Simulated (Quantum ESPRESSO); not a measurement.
## MgS: 7 runs along one coordinate

System: MgS (F-43m, 2 atoms in the cell).
Method: Kohn-Sham DFT of a periodic cell, r2SCAN, SG15 PBE 1.2, no spin polarisation (Quantum ESPRESSO 7.5).

The 7 runs differ only in the geometry, by an even scaling of the cell at fixed fractional positions. The structure derives from a Materials Project entry.

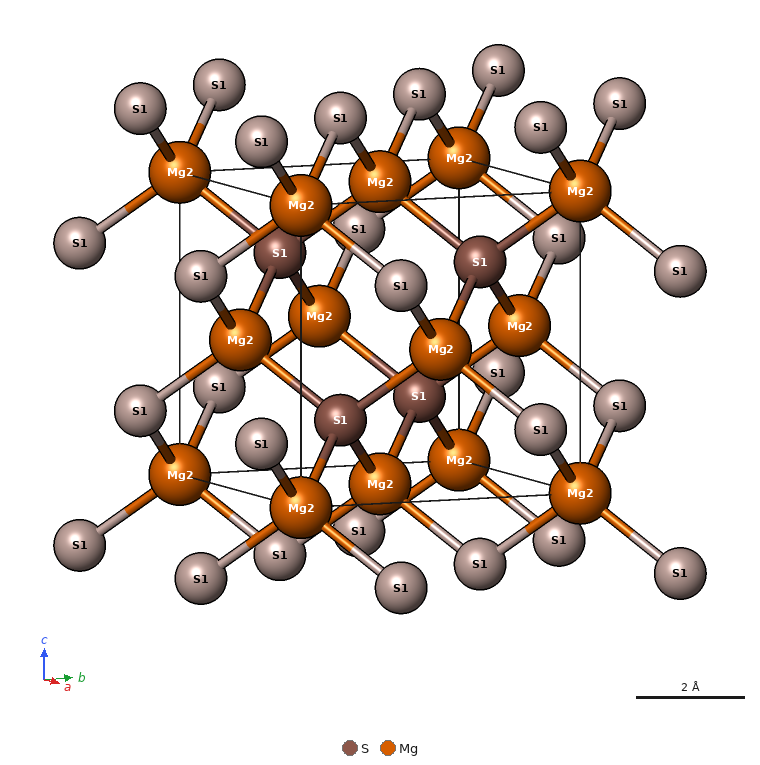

Figure 1. The structure of run 4 (ball-and-stick view of the cell 4 times as large as that of the calculation, set on its symmetry axes, seen slightly off an axis; neighbours outside the cell are drawn fainter; atoms are numbered from 1 in the order of the input). An atom can appear more than once, as a periodic image.

### Input of run 4
```
&CONTROL
  calculation = 'scf'
  prefix = 'pwscf'
  outdir = './tmp'
  pseudo_dir = './pseudo'
  tstress = .true.
  disk_io = 'nowf'
/
&SYSTEM
  ibrav = 0
  nat = 2
  ntyp = 2
  ecutwfc = 70
  nbnd = 14
  input_dft = 'r2scan'
  occupations = 'smearing'
  smearing = 'fd'
  degauss = 0.00367493
  nosym = .true.
  nr1 = 48
  nr2 = 48
  nr3 = 48
/
&ELECTRONS
  conv_thr = 1d-08
  electron_maxstep = 120
  mixing_beta = 0.5
/
ATOMIC_SPECIES
S     32.0600 S_ONCV_PBE-1.2.upf
Mg    24.3050 Mg_ONCV_PBE-1.2.upf
CELL_PARAMETERS angstrom
   0.0000000000    2.8331200468    2.8331200468
   2.8331200468    0.0000000000    2.8331200468
   2.8331200468    2.8331200468    0.0000000000
ATOMIC_POSITIONS crystal
S      0.2500000000    0.2500000000    0.2500000000
Mg     0.0000000000    0.0000000000    0.0000000000
K_POINTS automatic
6 6 6 0 0 0
```

Command:
```bash
OMP_NUM_THREADS=1 mpirun -n 2 pw.x -nk 2 -in pw.in > pw.out
```

Run 2 differs from it as follows:
```diff
-   0.0000000000    2.8331200468    2.8331200468
-   2.8331200468    0.0000000000    2.8331200468
-   2.8331200468    2.8331200468    0.0000000000
+   0.0000000000    2.7948299470    2.7948299470
+   2.7948299470    0.0000000000    2.7948299470
+   2.7948299470    2.7948299470    0.0000000000
```

### Results, with one run withheld

```csv
run,volume per atom (Å³),"free energy per atom, from the lowest run given (meV)",pressure (GPa),gap on the mesh (eV)
1,21.376,21.02,4.47,4.30
2,21.831,?,?,?
3,22.285,3.06,1.49,4.16
4,22.740,0.00,0.21,4.05
5,23.195,0.44,−0.94,3.95
6,23.650,3.99,−1.99,3.85
7,24.105,10.37,−2.94,3.76
```

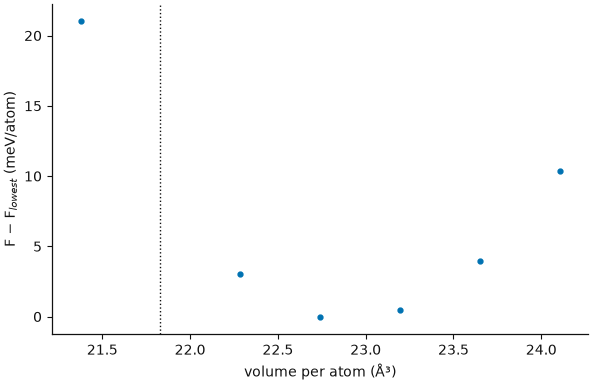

Figure 2. Free energy per atom of the runs given; the dotted line marks run 2.

What should run 2 give?

A cubic polynomial in V^(−2/3) (the Birch–Murnaghan form), fitted to the 6 runs given, misses them by at most 0.01 meV per atom. With x = V^(−2/3) − 0.12414 Å⁻², it reads F = −0.20073 + 199.25 x + 6.1863e+05 x² + 2.3419e+05 x³ (meV per atom). At run 2 it gives 9.91 meV per atom, and the run itself gives 9.96. The slope of the fit gives a pressure −dF/dV of 3.14 GPa there, and the run prints 2.91 GPa. The two needn't agree exactly: the fit is approximate, and the printed stress carries an error of its own. The fit has its minimum at 22.908 Å³ per atom, where V d²F/dV² gives 59.1 GPa: the bulk modulus at this level, since symmetry fixes the shape and the positions. The gap on the mesh goes, without turning, from 4.30 eV in run 1 to 3.76 eV in run 7; run 2 has 4.27 eV. These are gaps of this functional on this mesh, which can miss the band edges; they aren't the measured gap.

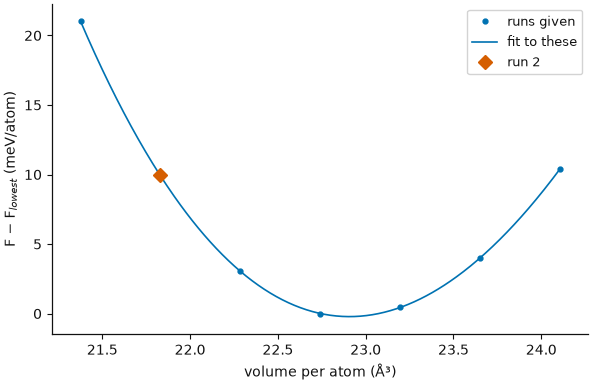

Figure 3. The fit and the withheld run.

### Some lines of the output (run 2)
```
[...]
     number of k points=   112  Fermi-Dirac smearing, width (Ry)=  0.0037
     total energy              =    -129.37258234 Ry
     total energy              =    -129.44934382 Ry
     total energy              =    -129.45382030 Ry
     total energy              =    -129.45406924 Ry
     total energy              =    -129.45411020 Ry
     total energy              =    -129.45411866 Ry
     total energy              =    -129.45411912 Ry
     total energy              =    -129.45411914 Ry
     the Fermi energy is     5.9244 ev
!    total energy              =    -129.45411915 Ry
     The total energy is F=E-TS. E is the sum of the following terms:
     Computing stress (Cartesian axis) and pressure
          total   stress  (Ry/bohr**3)                   (kbar)     P=       29.06
```

Notes: Further notes kept with the run: potentials made for another functional. Points of doubt noted for this run: potentials made for another functional.

Time and hardware: 7 timed runs behind this (r2SCAN single point; inputs of 2 atoms) took 2.8 to 3.4 min of wall time each (median 3.1 min), on 2 MPI ranks of Intel Xeon Platinum 8259CL (Skylake/Cascade Lake). The hosts were shared with other jobs, which can slow a run.
